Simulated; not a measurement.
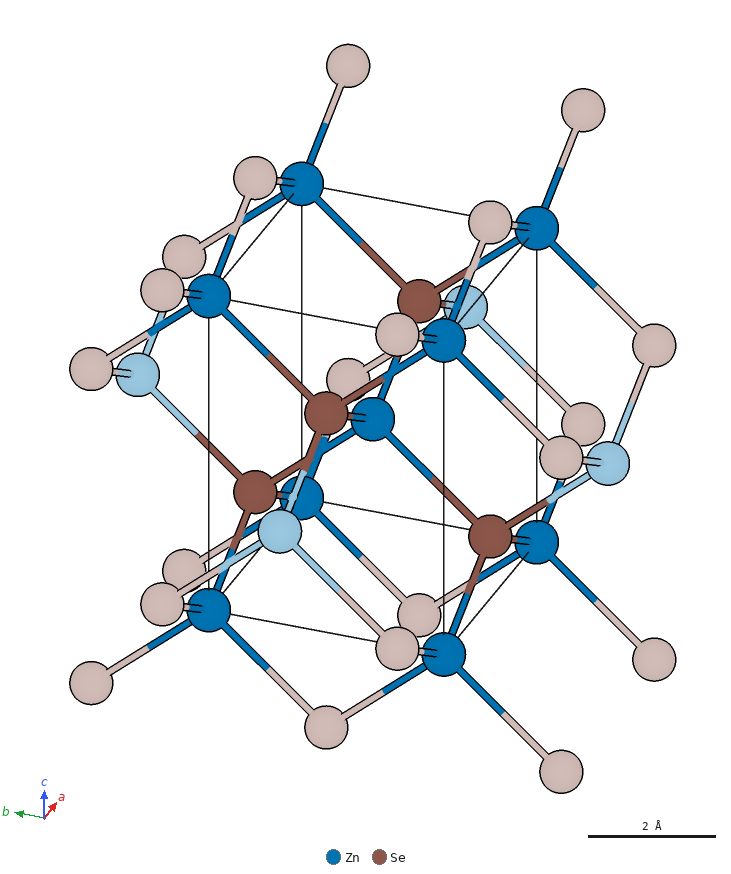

The structure above is drawn in ball-and-stick style and viewed from a general direction. The edges of the conventional unit cell are marked. Outside the box, the atoms bonded to those within are drawn, in fainter colours. Cell: a = 4.008 Å, b = 4.008 Å, c = 5.668 Å, α = 90.00°, β = 90.00°, γ = 90.00°.

Describe the arrangement of the atoms.

- The structure is one of ZnSe.
- It takes space group Imm2 (No. 44) on a body-centred orthorhombic lattice.
- One cell contains 2 Zn, 2 Se, 4 atoms in all.
- Around each Zn lie four Se in a distorted tetrahedral arrangement at about 2.3 to 2.6 Å. Se is linked to four Zn in a distorted tetrahedral arrangement at about 2.3 to 2.6 Å.
- The bonds build a three-dimensional framework.

The starting point was a structure as deposited in the Crystallography Open Database. The cell was then strained or its atoms displaced on purpose. It was run through an electronic-structure code as a DFT input.

At this level of theory the run's own cell isn't at rest (compressed, at 4 GPa and force components up to 1.6 eV/Å), so its distances can differ from those at equilibrium, the more so the softer the solid.

The PBE single point behind this (2 atoms in its input) took 3.9 s of wall time on one thread of Intel Xeon Platinum 8488C (Sapphire Rapids), with a peak memory of 0.44 GiB. The command was `dft run input.yaml --threads 1 --pin off --max-ram 2560MiB --backend cpu --events-out ev --progress --plain --runs-dir out`. The host was shared, so the time is rough. The program was a development build.
